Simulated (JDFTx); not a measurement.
**CdS: 7 runs along one coordinate**

System: CdS (P6₃mc, 4 atoms in the cell).
Method: Kohn-Sham DFT of a periodic cell, PBEsol, PseudoDojo-SR-PBEsol-0.4.1-standard, no spin polarisation (JDFTx 1.7.0 (patched build)).

The 7 runs differ only in the geometry, by an even scaling of the cell at fixed fractional positions. The structure derives from an entry of the Crystallography Open Database.

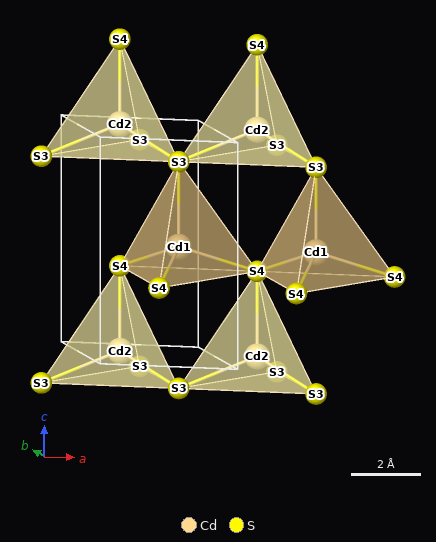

Figure 1. The structure of run 4 (polyhedral view of the cell of the calculation, repeated 2 × 1 × 1, seen slightly off an axis; polyhedra are completed across the faces of the cell; atoms are numbered from 1 in the order of the input). An atom can appear more than once, as a periodic image.

**Input of run 4**
```
lattice \
    7.8423634172    -3.9211817086     0.0000000000 \
    0.0000000000     6.7916859450     0.0000000000 \
    0.0000000000     0.0000000000    12.7310849016
coords-type Lattice
ion Cd     0.6666666667     0.3333333333     0.5000000000 1
ion Cd     0.3333333333     0.6666666667     0.0000000000 1
ion S      0.6666666667     0.3333333333     0.8750000000 1
ion S      0.3333333333     0.6666666667     0.3750000000 1

ion-species pseudo/Cd.upf
ion-species pseudo/S.upf
elec-cutoff 51 408
elec-ex-corr gga-PBEsol
kpoint-folding 7 7 4
elec-smearing Fermi 0.0018374661
elec-n-bands 34
electronic-SCF nIterations 100 energyDiffThreshold 1e-09
electronic-minimize nIterations 30 energyDiffThreshold 1e-7
forces-output-coords Cartesian

dump-name run.$VAR
dump End Ecomponents EigStats BandEigs Kpoints Forces Stress
```

Command:
```bash
jdftx -c 1 -i CdS.in -o CdS.out
```

Run 2 differs from it as follows:
```diff
-    7.8423634172    -3.9211817086     0.0000000000 \
-    0.0000000000     6.7916859450     0.0000000000 \
-    0.0000000000     0.0000000000    12.7310849016
+    7.7363725403    -3.8681862702     0.0000000000 \
+    0.0000000000     6.6998951530     0.0000000000 \
+    0.0000000000     0.0000000000    12.5590221215
```

**Results, with one run withheld**

| run | volume per atom (Å³) | free energy per atom, from the lowest run given (meV) | pressure (GPa) | gap on the mesh (eV) |
| --- | --- | --- | --- | --- |
| 1 | 23.614 | 10.31 | 3.09 | 1.19 |
| 2 | 24.116 | ? | ? | ? |
| 3 | 24.618 | 0.00 | 0.23 | 1.10 |
| 4 | 25.121 | 1.09 | −0.98 | 1.06 |
| 5 | 25.623 | 5.76 | −2.05 | 1.01 |
| 6 | 26.126 | 13.59 | −3.01 | 0.97 |
| 7 | 26.628 | 24.27 | −3.86 | 0.92 |

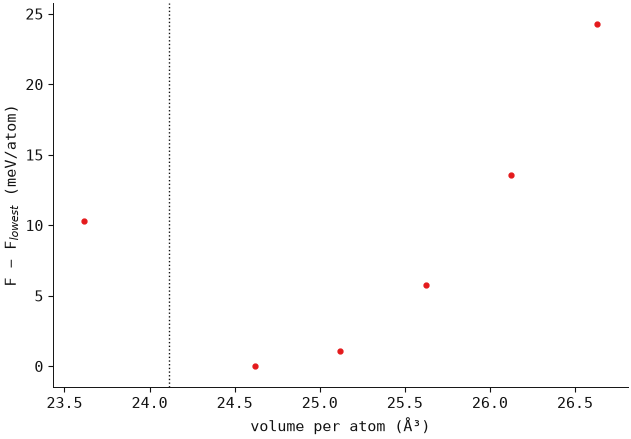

Figure 2. Free energy per atom of the runs given; the dotted line marks run 2.

What should run 2 give?

A cubic polynomial in V^(−2/3) (the Birch–Murnaghan form), fitted to the 6 runs given, misses them by at most 0.01 meV per atom. With x = V^(−2/3) − 0.11617 Å⁻², it reads F = 2.0096 − 2522.7 x + 7.5512e+05 x² + 2.1801e+06 x³ (meV per atom). At run 2 it gives 2.91 meV per atom, and the run itself gives 2.92. The slope of the fit gives a pressure −dF/dV of 1.62 GPa there, and the run prints 1.57 GPa. The fit has its minimum at 24.724 Å³ per atom, where V d²F/dV² gives 61.3 GPa. Cell shape and fractional positions are held, so this is the stiffness under even scaling; the relaxed bulk modulus wasn't computed. The gap on the mesh goes, without turning, from 1.19 eV in run 1 to 0.92 eV in run 7; run 2 has 1.15 eV. These are gaps of this functional on this mesh, which can miss the band edges; they aren't the measured gap.

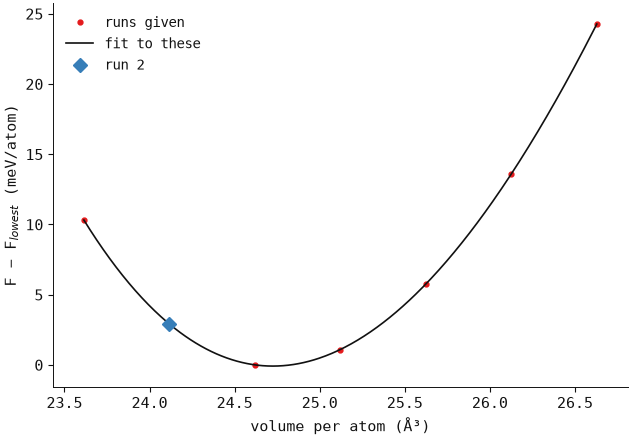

Figure 3. The fit and the withheld run.

**Some lines of the output (run 2)**
```
[...]
unit cell volume = 650.97
     Etot =     -356.5151088808211171
        F =     -356.5151088897616205
	HOMO-LUMO gap: +0.042124
	Optical gap  : +0.042124 at state 0 ( [ +0.000000 +0.000000 +0.000000 ] spin 0 )
```

Cost: 7 timed runs behind this (PBEsol equation of state; inputs of 4 atoms) took 9 to 12 min of wall time each (median 11 min), on one thread of AMD EPYC 7R43 (Zen 3). The hosts were shared with other jobs, which can slow a run.
